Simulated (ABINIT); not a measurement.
**Positron calculation, with input and output: CaSi2 (part 2 of 2)**

CaSi2 (3 atoms in the cell); Kohn-Sham DFT of a periodic cell, PBE, JTH PAW PBE v2.0, no spin polarisation (ABINIT 10.8.3); cutoff 380.96 eV, 6×6×4 k-mesh, fermi-dirac of 0.05 eV. The structure derives from an entry of the Crystallography Open Database.

Geometry of the input (Å; fractional positions):
```
3.8500  0.0000  0.0000
-1.9250  3.3342  0.0000
0.0000  0.0000  5.2000
Ca 0.0000  0.0000  0.0000
Si 0.6667  0.3333  0.6000
Si 0.3333  0.6667  0.4000
```

**Log, continued**
```
 cartesian forces (eV/Angstrom) at end:
    1      0.00000000000000     0.00000000000000    -0.00000000000000
    2      0.00000000000000    -0.00000000000000    -0.83966701228412
    3     -0.00000000000000    -0.00000000000000     0.83966701228412
 frms,max,avg= 3.9582283E-01 8.3966701E-01   0.000E+00  0.000E+00  0.000E+00 e/A
 length scales=  1.000000000000  1.000000000000  1.000000000000 bohr
              =  0.529177210544  0.529177210544  0.529177210544 angstroms
 Fermi (or HOMO) energy (hartree) =   0.22706   Average Vxc (hartree)=  -0.34787
 Eigenvalues (hartree) for nkpt=  24  k points:
 kpt#   1, nband= 13, wtk=  0.00694, kpt=  0.0000  0.0000  0.0000 (reduced coord)
  -1.29866   -0.60370   -0.59812   -0.59812   -0.18841    0.05816    0.13342    0.19062
   0.19062    0.29615    0.31799    0.31799    0.34046
      occupation numbers for kpt#   1
   2.00000    2.00000    2.00000    2.00000    2.00000    2.00000    2.00000    2.00000
   2.00000    0.00000    0.00000    0.00000    0.00000
 prteigrs : prtvol=0 or 1, do not print more k-points.

--- !EnergyTerms
iteration_state     : {dtset: 1, }
comment             : Components of total free energy in Hartree
kinetic             :  1.33058292809545E+01
hartree             :  1.00358362686145E+01
xc                  : -9.34044738110049E+00
Ewald energy        : -3.26256634758266E+01
psp_core            :  1.02653301299050E+00
local_psp           : -3.40547897394541E+01
PAW spherical_terms :  6.60051048884106E+00
internal            : -4.50521915449806E+01
'-kT*entropy'       : -1.02257426760780E-04
total_energy        : -4.50522938024074E+01
total_energy_eV     : -1.22593536792472E+03
...

--- !EnergyTermsDC
iteration_state     : {dtset: 1, }
comment             : '"Double-counting" decomposition of free energy'
band_energy         : -5.66585659200483E+00
Ewald energy        : -3.26256634758266E+01
psp_core            :  1.02653301299050E+00
xc_dc               : -1.00422801649830E+01
PAW spherical_terms :  2.25507813527341E+00
internal            : -4.50521890845505E+01
'-kT*entropy'       : -1.02257426760780E-04
total_energy_dc     : -4.50522913419773E+01
total_energy_dc_eV  : -1.22593530097301E+03
...

--- !EnergyTermsWithPAWCore
iteration_state     : {dtset: 1, }
comment             : 'Components of total free energy, including PAW core contributions'
Total energy        : -1.26050108179913E+03
Total energy DC     : -1.26050107933870E+03
Total energy (eV)   : -3.42999818003131E+04
Total energy DC (eV): -3.42999817333614E+04
...

 Cartesian components of stress tensor (hartree/bohr^3)
  sigma(1 1)=  7.75440174E-06  sigma(3 2)=  0.00000000E+00
  sigma(2 2)=  7.75440171E-06  sigma(3 1)=  0.00000000E+00
  sigma(3 3)=  1.44674586E-04  sigma(2 1)=  0.00000000E+00

-Cartesian components of stress tensor (GPa)         [Pressure= -1.5709E+00 GPa]
- sigma(1 1)=  2.28142376E-01  sigma(3 2)=  0.00000000E+00
- sigma(2 2)=  2.28142375E-01  sigma(3 1)=  0.00000000E+00
- sigma(3 3)=  4.25647326E+00  sigma(2 1)=  0.00000000E+00

================================================================================
== DATASET  2 ==================================================================

--- !DatasetInfo
iteration_state: {dtset: 2, }
dimensions: {natom: 3, nkpt: 1, mband: 1, nsppol: 1, nspinor: 1, nspden: 1, mpw: 567, }
cutoff_energies: {ecut:  14.0, pawecutdg:  28.0, }
electrons: {nelect:   1.00000000E+00, charge:   0.00000000E+00, occopt:   2.00000000E+00, tsmear:   1.00000000E-02, }
meta: {optdriver: 0, ionmov: 0, optcell: 0, iscf: 17, paral_kgb: 0, }
...

 mkfilename : getden/=0, take file _DEN from output of DATASET   1.

 Exchange-correlation functional for the present dataset will be:
  GGA: Perdew-Burke-Ernzerhof functional - ixc=11
  J.P.Perdew, K.Burke, M.Ernzerhof, PRL 77, 3865 (1996)

 Real(R)+Recip(G) space primitive vectors, cartesian coordinates (Bohr,Bohr^-1):
 R(1)=  7.2754456  0.0000000  0.0000000  G(1)=  0.1374486  0.0793560  0.0000000
 R(2)= -3.6377228  6.3007207  0.0000000  G(2)=  0.0000000  0.1587120  0.0000000
 R(3)=  0.0000000  0.0000000  9.8265758  G(3)=  0.0000000  0.0000000  0.1017648
 Unit cell volume ucvol=  4.5045565E+02 bohr^3
 Angles (23,13,12)=  9.00000000E+01  9.00000000E+01  1.20000000E+02 degrees

 Coarse grid specifications (used for wave-functions):

 getcut: wavevector=  0.0000  0.0000  0.0000  ngfft=  27  27  36
         ecut(hartree)=     14.000   => boxcut(ratio)=   2.12379

 Fine grid specifications (used for densities):

 getcut: wavevector=  0.0000  0.0000  0.0000  ngfft=  36  36  48
         ecut(hartree)=     28.000   => boxcut(ratio)=   2.05067

--- Pseudopotential description ------------------------------------------------
- pspini: atom type   1  psp file is ./Ca.GGA_PBE-JTH.xml
 Pseudopotential format is: paw10
 basis_size (lnmax)=  6 (lmn_size= 18), orbitals=   0   0   1   1   2   2
 Spheres core radius: rc_sph= 1.91415326
 Shapefunction is SIN type: shapef(r)=[sin(pi*r/rshp)/(pi*r/rshp)]**2
 Radius for shape functions =  1.70813664
 Compensation charge density is not taken into account in XC energy/potential

- pspini: atom type   2  psp file is ./Si.GGA_PBE-JTH.xml
 Pseudopotential format is: paw10
 basis_size (lnmax)=  4 (lmn_size=  8), orbitals=   0   0   1   1
 Spheres core radius: rc_sph= 1.90944987
 Shapefunction is BESSEL type: shapef(r,l)=aa(1,l)*jl(q(1,l)*r)+aa(2,l)*jl(q(2,l)*r)
 Radius for shape functions =  1.60149249
 Compensation charge density is not taken into account in XC energy/potential

--------------------------------------------------------------------------------

================================================================================

--- !BeginCycle
iteration_state: {dtset: 2, }
solver: {iscf: 17, nstep: 80, nline: 4, wfoptalg: 10, }
tolerances: {toldfe: 1.00E-09, }
...

     iter   Etot(hartree)      deltaE(h)  residm     nres2
 ETOT  1  -45.280955200855    -4.528E+01 5.331E-01 1.284E-01
 ETOT  2  -45.447360524783    -1.664E-01 3.119E-03 4.877E-02
 ETOT  3  -45.447797221338    -4.367E-04 6.184E-04 2.135E-02
 ETOT  4  -45.447950171031    -1.529E-04 2.728E-04 3.087E-03
 ETOT  5  -45.448017779634    -6.761E-05 1.040E-04 5.199E-04
 ETOT  6  -45.448048204180    -3.042E-05 4.110E-05 1.053E-04
 ETOT  7  -45.448061995535    -1.379E-05 2.025E-05 3.686E-06
 ETOT  8  -45.448068190459    -6.195E-06 8.217E-06 6.685E-07
 ETOT  9  -45.448070972213    -2.782E-06 4.052E-06 2.037E-07
 ETOT 10  -45.448072226705    -1.254E-06 1.641E-06 1.267E-07
 ETOT 11  -45.448072784096    -5.574E-07 8.070E-07 4.849E-08
 ETOT 12  -45.448073034215    -2.501E-07 3.273E-07 9.506E-08
 ETOT 13  -45.448073144753    -1.105E-07 1.606E-07 1.661E-07
 ETOT 14  -45.448073194514    -4.976E-08 6.534E-08 2.105E-07
 ETOT 15  -45.448073219341    -2.483E-08 3.199E-08 6.530E-08
 ETOT 16  -45.448073230677    -1.134E-08 1.308E-08 2.543E-08
 ETOT 17  -45.448073236236    -5.559E-09 6.385E-09 5.331E-09
 ETOT 18  -45.448073238944    -2.707E-09 2.624E-09 5.555E-10
 ETOT 19  -45.448073239900    -9.560E-10 1.277E-09 6.067E-10
 ETOT 20  -45.448073240417    -5.177E-10 5.275E-10 3.878E-10

 At SCF step   20, etot is converged :
  for the second time, diff in etot=  5.177E-10 < toldfe=  1.000E-09

--- !ResultsGS
iteration_state: {dtset: 2, }
comment   : Summary of ground state results
lattice_vectors:
- [  7.2754456,   0.0000000,   0.0000000, ]
- [ -3.6377228,   6.3007207,   0.0000000, ]
- [  0.0000000,   0.0000000,   9.8265758, ]
lattice_lengths: [   7.27545,    7.27545,    9.82658, ]
lattice_angles: [ 90.000,  90.000, 120.000, ] # degrees, (23, 13, 12)
lattice_volume:   4.5045565E+02
convergence: {deltae: -5.177E-10, res2:  3.878E-10, residm:  5.275E-10, diffor:  0.000E+00, }
etotal    :  -4.54480732E+01
entropy   :   0.00000000E+00
fermie    :  -3.95781570E-01
cartesian_stress_tensor: null
pressure_GPa: null
xred      :
- [  0.0000E+00,   0.0000E+00,   0.0000E+00, Ca]
- [  6.6667E-01,   3.3333E-01,   6.0000E-01, Si]
- [  3.3333E-01,   6.6667E-01,   4.0000E-01, Si]
cartesian_forces: null
force_length_stats: {min: null, max: null, mean: null, }
...

 Integrated electronic density in atomic spheres:
 ------------------------------------------------
 Atom  Sphere_radius  Integrated_density
    1        1.91415          0.01600371
    2        1.90945          0.01001548
    3        1.90945          0.01001548

--------------------------------------------------------------------------------
 Results for electron-positron annihilation:

2 computations of positron lifetime have been performed (with different enhancement factors).

########## Lifetime computation 1

 # Zero-positron density limit of Arponen and Pajanne provided by Boronski & Nieminen
   + GGA corrections
   Ref.: Boronski and R.M. Nieminen, Phys. Rev. B 34, 3820 (1986)
         B. Barbiellini, M.J. Puska, T. Torsti and R.M.Nieminen, Phys. Rev. B 51, 7341 (1995)
 # Enhancement factor of Boronski & Nieminen
   Ref.: Boronski and R.M. Nieminen, Phys. Rev. B 34, 3820 (1986)

 Positron lifetime                         (ps)   =  2.49963399E+02
 Positron lifetime with IPM for core elec. (ps)   =  2.51603728E+02
 Annihilation rate                         (ns-1) =  4.00058570E+00
 Annihilation rate with IPM for core elec. (ns-1) =  3.97450390E+00

 Annihilation rate core/valence decomposition:
   Core    contribution to ann.rate          (ns-1) =  1.48143526E-01
   Valence contribution to ann.rate          (ns-1) =  3.85244218E+00
   Core    contribution to ann.rate with IPM (ns-1) =  1.17424894E-01
   Valence contribution to ann.rate with IPM (ns-1) =  3.85707901E+00

 Annihilation rate PAW decomposition:
   Plane-wave contribution to ann.rate          (ns-1) =  4.04817917E+00
   Plane-wave valence contribution to ann.rate  (ns-1) =  3.86251375E+00
   On-site core contribution to ann.rate        (ns-1) = -3.75218910E-02
   On-site valence contribution to ann.rate     (ns-1) = -1.00715742E-02
   Plane-wave contribution to ann.rate with IPM (ns-1) =  3.96896439E+00
   Plane-wave core contrb. to ann.rate with IPM (ns-1) =  9.21666361E-02

########## Lifetime computation 2

 # Zero-positron density limit of Arponen and Pajanne provided by Boronski & Nieminen
   + GGA corrections
   Ref.: Boronski and R.M. Nieminen, Phys. Rev. B 34, 3820 (1986)
         B. Barbiellini, M.J. Puska, T. Torsti and R.M.Nieminen, Phys. Rev. B 51, 7341 (1995)
 # Enhancement factor of Boronski & Nieminen IN THE RPA LIMIT
   Ref.: Boronski and R.M. Nieminen, Phys. Rev. B 34, 3820 (1986)

 Positron lifetime                         (ps)   =  2.23565843E+02
 Positron lifetime with IPM for core elec. (ps)   =  2.24871806E+02
 Annihilation rate                         (ns-1) =  4.47295520E+00
 Annihilation rate with IPM for core elec. (ns-1) =  4.44697812E+00

 Annihilation rate core/valence decomposition:
   Core    contribution to ann.rate          (ns-1) =  1.48244399E-01
   Valence contribution to ann.rate          (ns-1) =  4.32471080E+00
   Core    contribution to ann.rate with IPM (ns-1) =  1.17424894E-01
   Valence contribution to ann.rate with IPM (ns-1) =  4.32955323E+00

 Annihilation rate PAW decomposition:
   Plane-wave contribution to ann.rate          (ns-1) =  4.52072500E+00
   Plane-wave valence contribution to ann.rate  (ns-1) =  4.33479027E+00
   On-site core contribution to ann.rate        (ns-1) = -3.76903354E-02
   On-site valence contribution to ann.rate     (ns-1) = -1.00794637E-02
   Plane-wave contribution to ann.rate with IPM (ns-1) =  4.44174041E+00
   Plane-wave core contrb. to ann.rate with IPM (ns-1) =  9.21666361E-02

      (*) IPM=Independent particle Model

================================================================================

 ----iterations are completed or convergence reached----

 Mean square residual over all n,k,spin=   52.753E-11; max=  52.753E-11
 reduced coordinates (array xred) for    3 atoms
       0.000000000000      0.000000000000      0.000000000000
       0.666666666667      0.333333333333      0.600000000000
       0.333333333333      0.666666666667      0.400000000000
 rms dE/dt=  0.0000E+00; max dE/dt=  0.0000E+00; dE/dt below (all hartree)
    1       0.000000000000      0.000000000000      0.000000000000
    2       0.000000000000      0.000000000000      0.000000000000
    3       0.000000000000      0.000000000000      0.000000000000

 cartesian coordinates (angstrom) at end:
    1      0.00000000000000     0.00000000000000     0.00000000000000
    2      1.92499999869162     1.11139926744204     3.11999999789796
    3     -0.00000000000000     2.22279853488409     2.07999999859864
 length scales=  1.000000000000  1.000000000000  1.000000000000 bohr
              =  0.529177210544  0.529177210544  0.529177210544 angstroms
 Fermi (or HOMO) energy (hartree) =  -0.39578   Average Vxc (hartree)=  -0.29267
 Eigenvalues (hartree) for nkpt=   1  k points:
 kpt#   1, nband=  1, wtk=  1.00000, kpt=  0.0000  0.0000  0.0000 (reduced coord)
  -0.39578

--- !EnergyTerms
iteration_state     : {dtset: 2, }
comment             : Components of total free energy in Hartree
kinetic             :  1.07499976769281E-01
local_psp           : -3.57137992208317E-01
PAW spherical_terms : -1.58948210540562E-02
positronic          : -2.65532836493093E-01
electronic          : -4.50522913419773E+01
electron_positron_interaction: -1.30240527191710E-01
total_energy        : -4.54480647056621E+01
total_energy_eV     : -1.23670484283811E+03
...

--- !EnergyTermsDC
iteration_state     : {dtset: 2, }
comment             : '"Double-counting" decomposition of free energy'
band_energy         : -3.95781569714209E-01
PAW spherical_terms :  0.00000000000000E+00
electron_positron_dc:  1.30240198465755E-01
positronic          : -2.65541371248452E-01
electronic          : -4.50522913419773E+01
electron_positron_interaction: -1.30240527191710E-01
total_energy_dc     : -4.54480732404175E+01
total_energy_dc_eV  : -1.23670507508063E+03
...

== END DATASET(S) ==============================================================
================================================================================

 -outvars: echo values of variables after computation  --------
            acell      1.0000000000E+00  1.0000000000E+00  1.0000000000E+00 Bohr
           etotal1    -4.5052291342E+01
           etotal2    -4.5448073240E+01
            fcart1     6.1683397798E-30  3.2051633691E-29 -0.0000000000E+00
                       6.1683397798E-30 -1.0683877897E-29 -1.6328923610E-02
                      -1.2336679560E-29 -2.1367755794E-29  1.6328923610E-02
            fcart2     9.9999999999E+99  9.9999999999E+99  9.9999999999E+99
                       9.9999999999E+99  9.9999999999E+99  9.9999999999E+99
                       9.9999999999E+99  9.9999999999E+99  9.9999999999E+99
            rprim      7.2754455798E+00  0.0000000000E+00  0.0000000000E+00
                      -3.6377227899E+00  6.3007206960E+00  0.0000000000E+00
                       0.0000000000E+00  0.0000000000E+00  9.8265758481E+00
           strten1     7.7544017358E-06  7.7544017053E-06  1.4467458564E-04
                       0.0000000000E+00  0.0000000000E+00  0.0000000000E+00
           strten2     9.9999999999E+99  9.9999999999E+99  9.9999999999E+99
                       9.9999999999E+99  9.9999999999E+99  9.9999999999E+99
           xangst      0.0000000000E+00  0.0000000000E+00  0.0000000000E+00
                       1.9249999987E+00  1.1113992674E+00  3.1199999979E+00
                      -4.9955353492E-17  2.2227985349E+00  2.0799999986E+00
             xred      0.0000000000E+00  0.0000000000E+00  0.0000000000E+00
                       6.6666666667E-01  3.3333333333E-01  6.0000000000E-01
                       3.3333333333E-01  6.6666666667E-01  4.0000000000E-01
 Calculation completed.
```

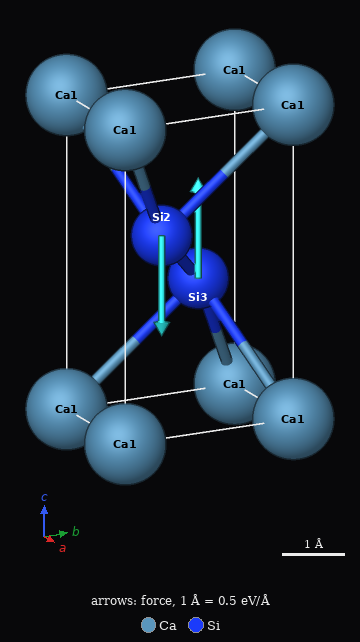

Fig. 1: Forces on the atoms as teal arrows (ball-and-stick view of the cell of the calculation, seen slightly off an axis; atoms are numbered from 1 in the order of the input). The largest act on Si2, Si3 (0.84 eV/Å). The geometry is not a stationary point of this energy.

Cost: the ABINIT run behind this (3 atoms in its input) took 17 s (wall time) on one thread of Arm Neoverse V1. Command: `abinit run.abi > log 2>&1`. The host was shared with other jobs, which can slow a run.
